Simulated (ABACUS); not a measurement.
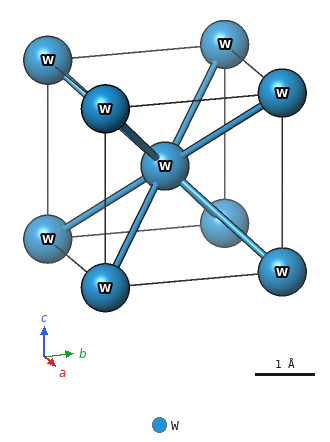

The input geometry (ball-and-stick view of the cell 2 times as large as that of the calculation, set on its symmetry axes, seen slightly off an axis).

# Geometry relaxation of W (part 1 of 2)

W (1 atom in the cell), computed with Kohn-Sham DFT of a periodic cell, PBEsol, PseudoDojo NC SR 0.5 PBE standard, no spin polarisation (ABACUS 3.10.1).

The structure derives from an entry of the Crystallography Open Database.

Input file
```
INPUT_PARAMETERS
suffix              W
calculation         cell-relax
basis_type          pw
pseudo_dir          ./
symmetry            1
dft_functional      pbesol
ecutwfc             74
pseudo_rcut         10
nspin               1
nbands              11
ks_solver           dav
smearing_method     fd
smearing_sigma      0.00367493
scf_thr             1e-08
scf_nmax            100
mixing_type         broyden
mixing_beta         0.7
cal_force           1
cal_stress          1
relax_nmax          60
force_thr_ev        0.01
relax_method        cg
out_stru            1
stress_thr          1
kpar                4
```

File STRU
```
ATOMIC_SPECIES
W 183.8400 W.upf

LATTICE_CONSTANT
1.8897261246

LATTICE_VECTORS
-1.5823450000 1.5823450000 1.5823450000
1.5823450000 -1.5823450000 1.5823450000
1.5823450000 1.5823450000 -1.5823450000

ATOMIC_POSITIONS
Direct

W
0.0
1
0.0000000000 0.0000000000 0.0000000000 1 1 1
```

File KPT
```
K_POINTS
0
Gamma
10 10 10 0 0 0
```

Launch command:
```bash
OMP_NUM_THREADS=1 mpirun -np 4 abacus > log
```

Log
```
ABACUS v3.10.1

               Atomic-orbital Based Ab-initio Computation at UStc

 ------------------------------------------------------------------------------------

 READING GENERAL INFORMATION
                           global_out_dir = OUT.W/
                           global_in_card = INPUT
                               pseudo_dir = ./
                              orbital_dir =
                                    DSIZE = 4
                                    GSIZE = 1

 READING UNITCELL INFORMATION
                                    ntype = 1
                  lattice constant (Bohr) = 1.88973
              lattice constant (Angstrom) = 1

 READING ATOM TYPE 1
                               atom label = W
                      L=0, number of zeta = 1
                      L=1, number of zeta = 1
                      L=2, number of zeta = 1
             number of atom for this type = 1

                        TOTAL ATOM NUMBER = 1
DIRECT COORDINATES
    atom                   x                   y                   z     mag                  vx                  vy                  vz
taud_W1            0.0000000000        0.0000000000        0.0000000000  0.0000        0.0000000000        0.0000000000        0.0000000000

                          Volume (Bohr^3) = 106.945
                             Volume (A^3) = 15.8476

 Lattice vectors: (Cartesian coordinate: in unit of a_0)
             -1.58234            +1.58234            +1.58234
             +1.58234            -1.58234            +1.58234
             +1.58234            +1.58234            -1.58234
 Reciprocal vectors: (Cartesian coordinate: in unit of 2 pi/a_0)
                   +0           +0.315987           +0.315987
            +0.315987                  +0           +0.315987
            +0.315987           +0.315987                  +0
 The esolver type has been set to : ksdft_pw

                PAO radial cut off (Bohr) = 10

 Read in pseudopotential file is W.upf
                     pseudopotential type = NC
          exchange-correlation functional = PBE
                 nonlocal core correction = 1
                        valence electrons = 14
                                     lmax = 3
                           number of zeta = 4
                     number of projectors = 8
                           L of projector = 0
                           L of projector = 0
                           L of projector = 1
                           L of projector = 1
                           L of projector = 2
                           L of projector = 2
                           L of projector = 3
                           L of projector = 3
 XC functional updated to : pbesol
          exchange-correlation functional = PBESOL
     initial pseudo atomic orbital number = 10

 SETUP THE ELECTRONS NUMBER
             electron number of element W = 14
       total electron number of element W = 14
            AUTOSET number of electrons:  = 14
                           occupied bands = 7
                                   NBANDS = 11
                                   NLOCAL = 9

%%%%%%%%%%%%%%%%%%%%%%%%%%%%%%%%%%%%%%%%%%%%%%%%%%%%%%%%%%%%%%%%%%%%%%%%%%%%%%%%%%%%%%%%%%%%%%%%%%%%%%%%%%
 Warning: the number of valence electrons in pseudopotential > 6 for W: [Xe] 4f14 5d4 6s2
 Pseudopotentials with additional electrons can yield (more) accurate outcomes, but may be less efficient.
 If you're confident that your chosen pseudopotential is appropriate, you can safely ignore this warning.
%%%%%%%%%%%%%%%%%%%%%%%%%%%%%%%%%%%%%%%%%%%%%%%%%%%%%%%%%%%%%%%%%%%%%%%%%%%%%%%%%%%%%%%%%%%%%%%%%%%%%%%%%%

 SETUP THE PLANE WAVE BASIS
 energy cutoff for charge/potential (unit:Ry) = 296
            fft grid for charge/potential = [ 30, 30, 30 ]
                        fft grid division = [ 1, 1, 1 ]
        big fft grid for charge/potential = [ 30, 30, 30 ]
                                     nbxx = 27000
                                     nrxx = 27000

 SETUP PLANE WAVES FOR CHARGE/POTENTIAL
                    number of plane waves = 9213
                         number of sticks = 603

 PARALLEL PW FOR CHARGE/POTENTIAL
     PROC   COLUMNS(POT)             PW
        1            603           9213
 --------------- sum -------------------
        1            603           9213
                            number of |g| = 125
                                  max |g| = 26.7592
                                  min |g| = 0

----------- Double Check Mixing Parameters Begin ------------
mixing_type: broyden
mixing_beta: 0.7
mixing_gg0: 1
mixing_gg0_min: 0.1
mixing_ndim: 8
----------- Double Check Mixing Parameters End ------------

 LATTICE VECTORS: (CARTESIAN COORDINATE: IN UNIT OF A0)
             -1.58234            +1.58234            +1.58234
             +1.58234            -1.58234            +1.58234
             +1.58234            +1.58234            -1.58234
                       right hand lattice = 1
                                   NORM_A = 2.7407
                                   NORM_B = 2.7407
                                   NORM_C = 2.7407
                           ALPHA (DEGREE) = 109.471
                           BETA  (DEGREE) = 109.471
                           GAMMA (DEGREE) = 109.471

 The lattice vectors have been changed (STRU_SIMPLE.cif)

(for optimal symmetric configuration:)
                             BRAVAIS TYPE = 2
                     BRAVAIS LATTICE NAME = 02. Cubic I (body-centered)
                                    ibrav = 2
                                    IBRAV = 2
                                  BRAVAIS = BODY CENTERED CUBIC
                       LATTICE CONSTANT A = 3.16469
Original cell was already a primitive cell.
                        ROTATION MATRICES = 48
              PURE POINT GROUP OPERATIONS = 48
                   SPACE GROUP OPERATIONS = 48
                              POINT GROUP = O_h
               POINT GROUP IN SPACE GROUP = O_h

 SETUP K-POINTS
                                    nspin = 1
                   Input type of k points = Monkhorst-Pack(Gamma)
                                   nkstot = 1000
                       right hand lattice = 1
(for reciprocal lattice: )
                             BRAVAIS TYPE = 3
                     BRAVAIS LATTICE NAME = 03. Cubic F (face-centered)
                                    ibrav = 3
                       right hand lattice = 1
(for k-lattice: )
                             BRAVAIS TYPE = 3
                     BRAVAIS LATTICE NAME = 03. Cubic F (face-centered)
                                    ibrav = 3
                       right hand lattice = 1
                        ROTATION MATRICES = 48
                               nkstot_ibz = 47
K-POINTS REDUCTION ACCORDING TO SYMMETRY
     IBZ    DIRECT_X    DIRECT_Y    DIRECT_Z  WEIGHT  ibz2bz
       1  0.00000000  0.00000000  0.00000000  0.0010       0
       2 -0.10000000  0.10000000  0.00000000  0.0120       1
       3 -0.20000000  0.20000000  0.00000000  0.0120       2
       4 -0.30000000  0.30000000  0.00000000  0.0120       3
       5 -0.40000000  0.40000000  0.00000000  0.0120       4
       6  0.50000000  0.50000000  0.00000000  0.0060       5
       7  0.10000000  0.10000000 -0.20000000  0.0240      11
       8 -0.10000000 -0.20000000  0.30000000  0.0480      12
       9 -0.40000000  0.30000000  0.10000000  0.0480      13
      10  0.50000000  0.40000000  0.10000000  0.0480      14
      11 -0.20000000 -0.20000000  0.40000000  0.0240      22
      12  0.50000000  0.30000000  0.20000000  0.0480      23
      13  0.40000000  0.40000000  0.20000000  0.0240      24
      14  0.40000000  0.30000000  0.30000000  0.0240      33
      15 -0.10000000 -0.10000000  0.30000000  0.0080     111
      16 -0.10000000 -0.20000000  0.40000000  0.0240     112
      17  0.50000000  0.30000000  0.10000000  0.0240     113
      18  0.40000000  0.40000000  0.10000000  0.0120     114
      19 -0.10000000  0.10000000  0.10000000  0.0060     119
      20  0.50000000  0.20000000  0.20000000  0.0240     122
      21  0.40000000  0.30000000  0.20000000  0.0480     123
      22 -0.20000000  0.20000000  0.10000000  0.0240     128
      23  0.30000000  0.30000000  0.30000000  0.0080     133
      24 -0.30000000  0.30000000  0.10000000  0.0240     137
      25 -0.30000000  0.20000000  0.20000000  0.0240     138
      26 -0.40000000  0.40000000  0.10000000  0.0240     146
      27 -0.40000000  0.30000000  0.20000000  0.0480     147
      28  0.50000000  0.50000000  0.10000000  0.0120     155
      29  0.50000000  0.40000000  0.20000000  0.0480     156
      30  0.50000000  0.30000000  0.30000000  0.0240     157
[... 17 further k points ...]

                               nkstot now = 47
[... K-POINTS DIRECT COORDINATES: 47 rows ...]

           k-point number in this process = 12
       minimum distributed K point number = 11
[... stars of the k points ...]

[... K-POINTS CARTESIAN COORDINATES: 12 rows ...]

[... K-POINTS DIRECT COORDINATES: 12 rows ...]

 SETUP PLANE WAVES FOR WAVE FUNCTIONS
     energy cutoff for wavefunc (unit:Ry) = 74
              fft grid for wave functions = [ 30, 30, 30 ]
                    number of plane waves = 1745
                         number of sticks = 201

 PARALLEL PW FOR WAVE FUNCTIONS
     PROC   COLUMNS(POT)             PW
        1            201           1745
 --------------- sum -------------------
        1            201           1745

 SETUP NONLOCAL PSEUDOPOTENTIALS IN PLANE WAVE BASIS
 W non-local projectors:
 projector 1 L=0
 projector 2 L=0
 projector 3 L=1
 projector 4 L=1
 projector 5 L=2
 projector 6 L=2
 projector 7 L=3
 projector 8 L=3
      TOTAL NUMBER OF NONLOCAL PROJECTORS = 32

 Init Non-Local PseudoPotential table :
 Init Non-Local-Pseudopotential done.

                                     npwx = 1157

 Make real space PAO into reciprocal space.
       max mesh points in Pseudopotential = 1001
     dq(describe PAO in reciprocal space) = 0.01
                                    max q = 1728

 number of pseudo atomic orbitals for W is 4
WARNING: norm of atomic wavefunction # 3 of atomic type W is 0.999981, renormalized
WARNING: norm of atomic wavefunction # 4 of atomic type W is 0.99991, renormalized

 -------------------------------------------
 STEP OF RELAXATION : 1
 -------------------------------------------
                                 init_chg = atomic

 PW ALGORITHM --------------- ION=   1  ELEC=   1--------------------------------
 Notice: Threshold on eigenvalues was too large.
 hsover_error=0.14 > DRHO=0.0409547
 Origin diag ethr = 0.01
 New diag ethr = 0.000292534

 Density error is 0.0427483856131
                          Error Threshold = 0.00029253392239
----------------------------------------------------------
     Energy           Rydberg                 eV
----------------------------------------------------------
 E_KohnSham     -151.4486181385      -2060.5641609104
 E_Harris       -152.6523664071      -2076.9419963200
 E_Fermi        1.6925229165         23.0279556607
----------------------------------------------------------

 PW ALGORITHM --------------- ION=   1  ELEC=   2--------------------------------

 Density error is 0.0007618562511
                          Error Threshold = 0.000305345611522
----------------------------------------------------------
     Energy           Rydberg                 eV
----------------------------------------------------------
 E_KohnSham     -151.4556176688      -2060.6593944049
 E_Harris       -151.4405019608      -2060.4537346464
 E_Fermi        1.6569763951         22.5443204255
----------------------------------------------------------

 PW ALGORITHM --------------- ION=   1  ELEC=   3--------------------------------

 Density error is 7.14808031547e-05
                          Error Threshold = 5.441830365e-06
----------------------------------------------------------
     Energy           Rydberg                 eV
----------------------------------------------------------
 E_KohnSham     -151.4556820415      -2060.6602702410
 E_Harris       -151.4657792954      -2060.7976504277
 E_Fermi        1.6577415930         22.5547314767
----------------------------------------------------------

 PW ALGORITHM --------------- ION=   1  ELEC=   4--------------------------------

 Density error is 2.93002203526e-07
                          Error Threshold = 5.1057716539e-07
----------------------------------------------------------
     Energy           Rydberg                 eV
----------------------------------------------------------
 E_KohnSham     -151.4556862066      -2060.6603269094
 E_Harris       -151.4572871380      -2060.6821086994
 E_Fermi        1.6574408731         22.5506399727
----------------------------------------------------------

 PW ALGORITHM --------------- ION=   1  ELEC=   5--------------------------------

 Density error is 2.36026207294e-08
                          Error Threshold = 2.09287288233e-09
----------------------------------------------------------
     Energy           Rydberg                 eV
----------------------------------------------------------
 E_KohnSham     -151.4556867290      -2060.6603340176
 E_Harris       -151.4556930035      -2060.6604193862
 E_Fermi        1.6574014784         22.5501039801
----------------------------------------------------------

 PW ALGORITHM --------------- ION=   1  ELEC=   6--------------------------------

 Density error is 2.53094093791e-09
                          Error Threshold = 1.68590148067e-10
----------------------------------------------------------
     Energy           Rydberg                 eV
----------------------------------------------------------
 E_KohnSham     -151.4556867284      -2060.6603340095
 E_KS(sigma->0) -151.4555305211      -2060.6582086995
 E_Harris       -151.4555149865      -2060.6579973411
 E_band         -6.1484290301        -83.6536685581
 E_one_elec     -15.2324042181       -207.2474916057
 E_Hartree      15.9365345407        216.8276761277
 E_xc           -32.8882067505       -447.4670088094
 E_Ewald        -119.2712978858      -1622.7692591022
 E_entropy(-TS) -0.0003124147        -0.0042506200
 E_descf        0.0000000000         0.0000000000
 E_exx          0.0000000000         0.0000000000
 E_Fermi        1.6573995210         22.5500773486
----------------------------------------------------------

 charge density convergence is achieved
 final etot is -2060.660334 eV
 EFERMI = 22.550077349 eV

 STATE ENERGY(eV) AND OCCUPATIONS    NSPIN == 1
[... levels at 12 further k points ...]

------------------------------------------------------------------------------------------
 TOTAL-FORCE (eV/Angstrom)
```
